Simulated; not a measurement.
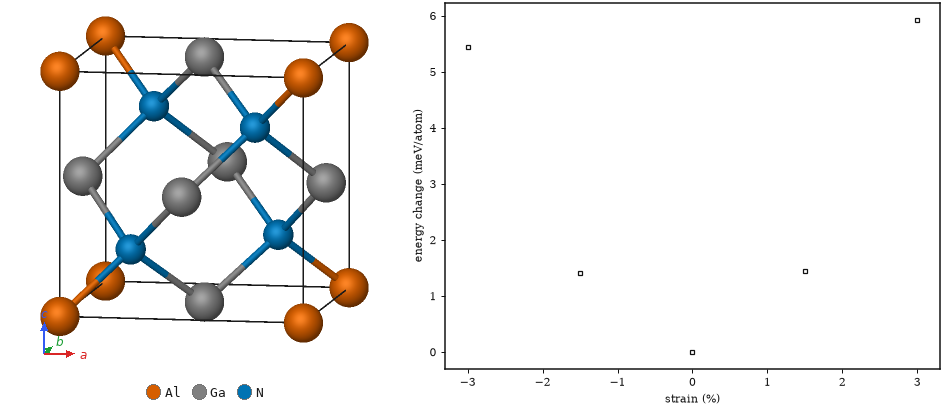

The plot gives the computed energy change against strain for AlGa₃N₄, space group P-43m (No. 215). The cell is drawn beside the plot.

Starting cell:
```yaml
crystal:
  lattice:
    - [4.46534, 0.00000, 0.00000]
    - [0.00000, 4.46534, 0.00000]
    - [0.00000, 0.00000, 4.46534]
  atoms:
    - { symbol: Al, position: [0.00000, 0.00000, 0.00000] }
    - { symbol: Ga, position: [0.50000, 0.50000, 0.00000] }
    - { symbol: Ga, position: [0.50000, 0.00000, 0.50000] }
    - { symbol: Ga, position: [0.00000, 0.50000, 0.50000] }
    - { symbol: N, position: [0.75535, 0.75535, 0.24465] }
    - { symbol: N, position: [0.75535, 0.24465, 0.75535] }
    - { symbol: N, position: [0.24465, 0.75535, 0.75535] }
    - { symbol: N, position: [0.24465, 0.24465, 0.24465] }
```

Calculation: energy, stress and cell of a relaxed crystal along a series of strains, atoms and what the cell freedom names relaxed within the symmetry; stress is positive in compression; plane waves with PAW datasets, Γ-centred k mesh; energies extrapolated to zero smearing. Level: r2SCAN, no spin polarisation.

```csv
setting,value
wave cutoff,500 eV
k mesh,6×6×6
occupations,Gaussian
smearing width,0.02 eV
strain kind,uniaxial along a
cell freedom,"lengths b and c free, angles held"
```

From this curve and the settings, what does the calculation give for the band gap, volume change and c/a at the same points?

The band gap stays open and runs from 2.764 eV at strain −3.0 % to 2.678 eV at 3.0 %, with its largest value, 2.817 eV, at 0.0 %. The volume change rises from −0.88 % at strain −3.0 % to 0.96 % at 3.0 %. The c/a falls from 1.0421 at strain −3.0 % to 0.9612 at 3.0 %.

```csv
strain (%),band gap (eV),volume change (%),c/a
-3.0,2.764,-0.88,1.0421
-1.5,2.790,-0.44,1.0207
0.0,2.817,0.00,1.0000
1.5,2.751,0.47,0.9802
3.0,2.678,0.96,0.9612
```

Wall-clock times with 8 atoms in the input: r2SCAN single point, 15 s on 2 threads of Intel Xeon at 2.5 GHz (Skylake/Cascade Lake); r2SCAN cell relaxation (4 runs), 2.2 to 2.4 min each on 2 threads of AMD EPYC (Zen 3). Launch command: `dft run input.yaml --threads 2 --pin off --max-ram 5120MiB --backend cpu --events-out ev --progress --plain --runs-dir out`. The times give a sense of scale, and aren't a controlled comparison. The hosts were shared with other jobs. The program was a development build.
